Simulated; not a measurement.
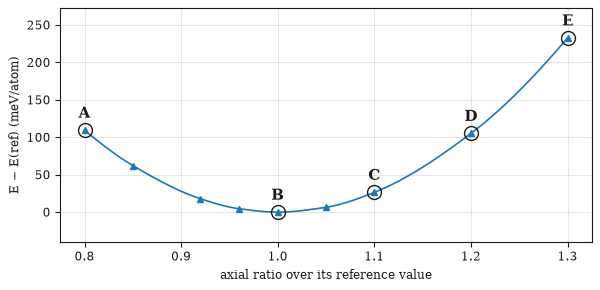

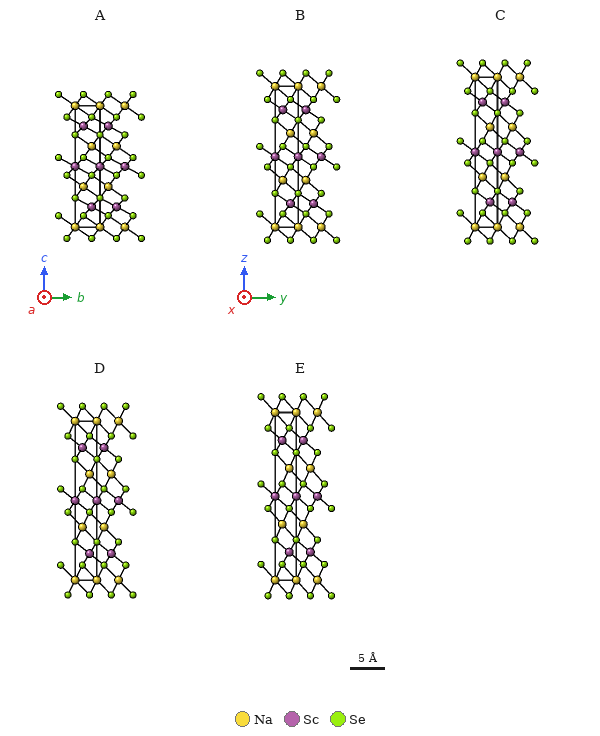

A crystal of NaScSe$_{2}$ (R-3m): the ratio of the cell's length along z to its lengths across, counted as 1 for the reference, is changed at fixed volume (a c/a path), with the atoms kept at their fractional coordinates. x, y and z are the Cartesian axes of the input. The lettered frames are marked on the plot. A ball-and-stick model of the conventional cell (3 times the calculation's cell), repeated 2 × 2 × 1 with one cell outlined, seen along the a axis. Lengths and directions refer to the drawn axes.

The calculation used an electronic-structure code, DFT PBE, scalar-relativistic, plane waves, PAW. Settings: plane-wave cutoff 420 eV; k-point mesh 9 × 9 × 9; occupations gaussian; smearing width 0.05 eV; no spin polarisation. Energies (free energies at the smearing named) are counted from the cell as listed in its source, which wasn't relaxed.

Describe the profile.

Answer. Of the computed points the lowest is at the relative ratio 1.00, 0.0 meV/atom. The end points stand at 109.5 meV/atom (0.80) and 232.8 meV/atom (1.30). The unrelaxed reference is under a pressure of 1.0 GPa. The distortion keeps the space group R-3m. At the relative ratio 1.30 the cell of the drawing goes a 3.919 → 3.591 Å, b 3.919 → 3.591 Å, c 20.708 → 24.666 Å. The band gap on the mesh, 1.29 eV in the reference, closes at 1.30.

The computed points:

| axial ratio over its reference value | E − E(ref) (meV/atom) |
| --- | --- |
| 0.80 | 109.5 |
| 0.85 | 62.3 |
| 0.92 | 17.9 |
| 0.96 | 4.6 |
| 1.00 | 0.0 |
| 1.05 | 6.5 |
| 1.10 | 26.5 |
| 1.20 | 105.2 |
| 1.30 | 232.8 |

Timing: 9 of the runs behind this (PBE single point; inputs of 4 atoms) took 3.9 to 4.6 s of wall time each (median 4 s), on one thread (processor not recorded). The program was a development build.
